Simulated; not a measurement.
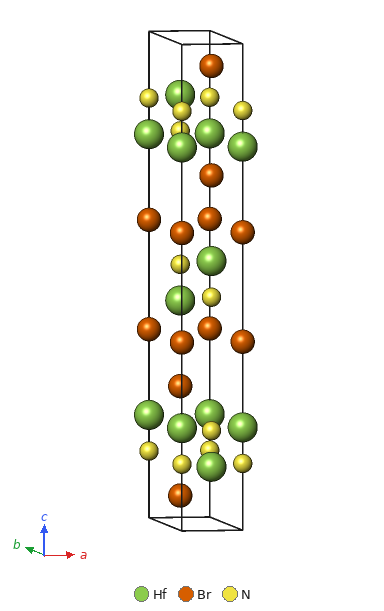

View from a general direction, drawn as a spheres-only model. One conventional unit cell is framed, with atoms on its boundary repeated.

HfBrN, space group R-3m (No. 166), a = 3.54 Å, b = 3.54 Å, c = 29.34 Å, α = 90.00°, β = 90.00°, γ = 120.00°.

Theory: DFT, PBE, plane waves, PAW. Numerical settings: an energy cutoff of 420 eV, k-points about 0.26 Å⁻¹ apart, Fermi-Dirac smearing of 0.02 eV, no spin polarisation.

Metal or not?

A semiconductor at this level, with a gap of 1.84 eV, indirect; the smallest direct gap is 2.56 eV.

What is the pressure at this volume?

The computed pressure is 6.9 GPa (compressed: it would expand). The stress isn't hydrostatic: its largest component is 8.3 GPa in size.

The starting point was a structure listed in the Materials Project. The cell was then strained or its atoms displaced on purpose. It was run through an electronic-structure code as a DFT input.

At this level of theory the run's own cell isn't at rest (compressed, at 7 GPa), so its distances can differ from those at equilibrium, the more so the softer the solid.

Timing: the PBE single point behind this (6 atoms in its input) took 5.5 s on 4 threads of Arm Neoverse V2, with a peak memory of 0.56 GiB. Command: `dft run input.yaml --threads 4 --pin off --max-ram 4608MiB --backend cpu --events-out ev --progress --plain --runs-dir out`. The host was shared, so the time is rough. The program was a development build.
